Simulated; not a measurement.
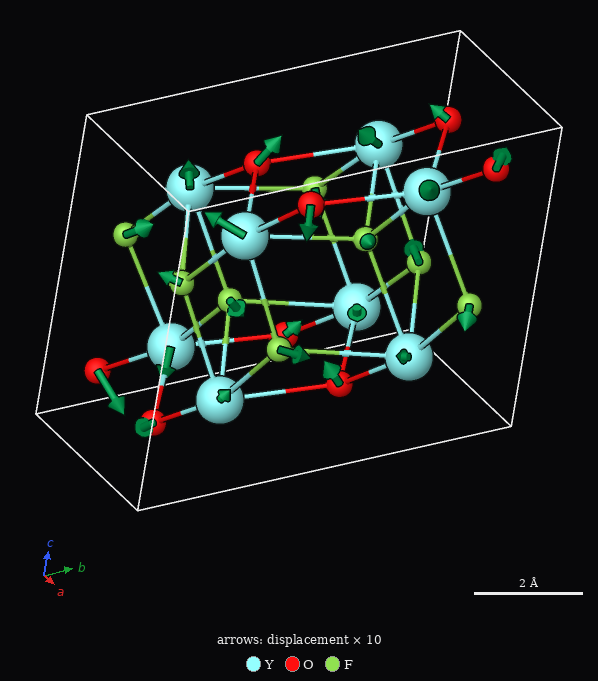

This is a relaxation of a crystal of YOF (set up in P1). The starting structure is drawn; green arrows show the displacements, 10 times their true length.

The picture is a ball-and-stick view of the cell of the calculation, reduced to other axes, seen slightly off an axis. Lengths and directions refer to the drawn axes.

The calculation used DFT PBEsol, scalar-relativistic, plane waves, PAW.

Input file:
```yaml
crystal:
  lattice:
    - [3.7741852817, -6.537080665, 0.0]
    - [-3.7741852817, -6.537080665, 0.0]
    - [0.0, -4.3580537767, -6.2729932206]
  atoms:
    - { symbol: "Y", position: [0.2520071112, 0.2353038599, 0.7655819092] }
    - { symbol: "Y", position: [0.7490611274, 0.2478556279, 0.7663644789] }
    - { symbol: "Y", position: [0.2391235733, 0.7392251687, 0.7692442282] }
    - { symbol: "Y", position: [0.7422265821, 0.7520295371, 0.7716819355] }
    - { symbol: "Y", position: [0.756725333, 0.7530261063, 0.2291105623] }
    - { symbol: "Y", position: [0.2554221189, 0.7642324697, 0.2202697926] }
    - { symbol: "Y", position: [0.7613191139, 0.2545944903, 0.2224638791] }
    - { symbol: "Y", position: [0.2611027461, 0.252933217, 0.2329120825] }
    - { symbol: O, position: [0.1242723743, 0.1105913714, 0.1382968238] }
    - { symbol: O, position: [0.616183043, 0.1284208053, 0.131302873] }
    - { symbol: O, position: [0.1152045254, 0.6279065793, 0.1474611346] }
    - { symbol: O, position: [0.6268717618, 0.6272153152, 0.1244125186] }
    - { symbol: O, position: [0.8837308648, 0.8776644843, 0.8572289304] }
    - { symbol: O, position: [0.3791869715, 0.8729404244, 0.8744276284] }
    - { symbol: O, position: [0.8717892067, 0.3748037775, 0.8619548484] }
    - { symbol: O, position: [0.371090122, 0.3902623069, 0.8567831654] }
    - { symbol: F, position: [0.6277327889, 0.6271754529, 0.618425129] }
    - { symbol: F, position: [0.1368372728, 0.6274558574, 0.6032832085] }
    - { symbol: F, position: [0.6292071286, 0.1356345062, 0.6094174393] }
    - { symbol: F, position: [0.1230747891, 0.1439757227, 0.6058337303] }
    - { symbol: F, position: [0.3586119352, 0.3708694319, 0.3968193619] }
    - { symbol: F, position: [0.8687774814, 0.3613811847, 0.386133819] }
    - { symbol: F, position: [0.3633457283, 0.8656181208, 0.3980690629] }
    - { symbol: F, position: [0.8727475736, 0.8726855013, 0.3943306631] }
basis:
  ecutwfc: 420
  xc_grid: 2
kpoints:
  mp_grid: { grid: [2, 2, 2], shift: [0.0, 0.0, 0.0] }
hamiltonian:
  xc: pbesol
scf:
  occupations: { method: gaussian, width: 0.02 }
output:
  forces: true
  stress: false
  eigenvalues: true
relax:
  adjacent_minimum: "off"
  f_tol: 0.03
  max_steps: 25
```

Launched with:
```bash
dft run input.yaml --threads 8 --pin off --max-ram 16384MiB --backend cpu --events-out ev --progress --plain --runs-dir out
```

> What did the optimiser do to the structure, and how much energy did it gain?

After 3 geometry steps the energy has fallen by 26.5 meV per atom. Largest force component: 1.4 eV/Å at the start, 0.0054 eV/Å at the end. The largest move is that of O11, 0.11 Å along [2 1 −2]. By element the largest moves are O 0.11 Å, Y 0.09 Å, F 0.09 Å. The cell stays as it was. Near-neighbour distances that change, for instance: Y3–O11 2.376 → 2.253 Å, Y1–Y8 3.672 → 3.554 Å, Y2–O15 2.135 → 2.249 Å, Y8–O16 2.362 → 2.253 Å. Among the angles between lasting bonds that change: Y2–O10–Y8 108.7° → 104.3°, Y1–O14–Y4 110.1° → 114.1°, Y5–O11–Y6 118.1° → 114.1°. The space group (tolerance 0.01 Å) goes from P1 (No. 1) to R-3m (No. 166).

The PBEsol relaxation behind this (24 atoms in its input) took 12 s of wall time on 8 threads of Arm Neoverse V2, with a peak memory of 1.5 GiB. The host was shared, and the program was a development build.
